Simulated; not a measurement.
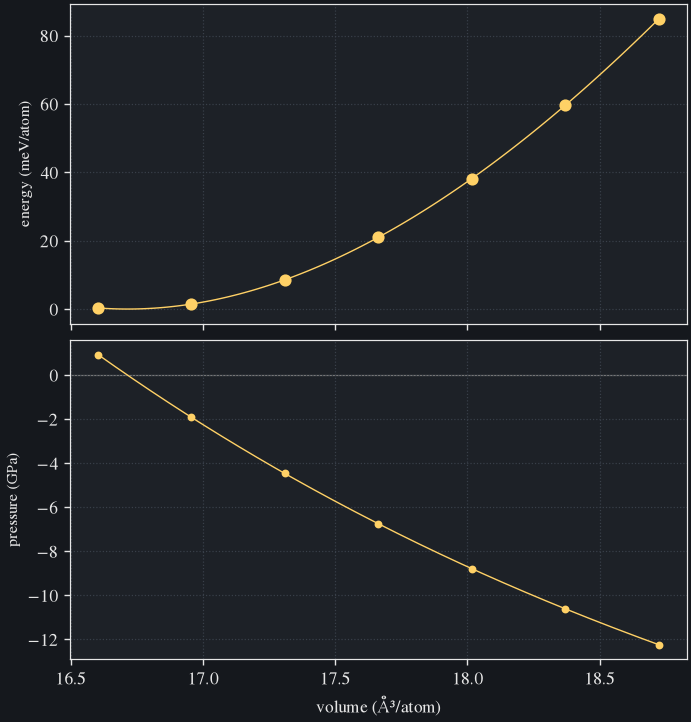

**Figure.** Energy and pressure against volume for TiAs, space group P6_3/mmc (No. 194).

A third-order Birch–Murnaghan fit gives V0 = 16.71 Å³/atom, B0 = 138 GPa and B′ = 4.3. The energy rises from 0.32 meV/atom at volume 16.60 Å³/atom to 84.84 meV/atom at 18.72 Å³/atom. The pressure falls from 0.93 GPa at volume 16.60 Å³/atom to −12.24 GPa at 18.72 Å³/atom, and changes sign near 16.72 Å³/atom.

How it was computed, with an electronic-structure code: plane-wave DFT, no spin polarisation; energies at scaled volumes of the given cell, shape and fractions fixed, counted from the fit's minimum, third-order Birch-Murnaghan fit. Level: LDA.

- k mesh: 8×8×5
- occupations: Fermi–Dirac
- smearing width: 0.05 eV
- potentials: built-in PAW
- wave cutoff: 420 eV
- density cutoff: 1680 eV

Cell as given: a = 3.680 Å, b = 3.680 Å, c = 6.024 Å, α = 90.00°, β = 90.00°, γ = 120.00°; 4 atoms.

Caveats: shape and atomic fractions are frozen while scaling, which makes layered, chain and framework solids too stiff.

A run of the LDA equation of state behind this (4 atoms in its input) needed 20 s of wall time on 2 threads of Intel Xeon at 2.7 GHz. The host was shared, so the time is rough. The program was a development build.
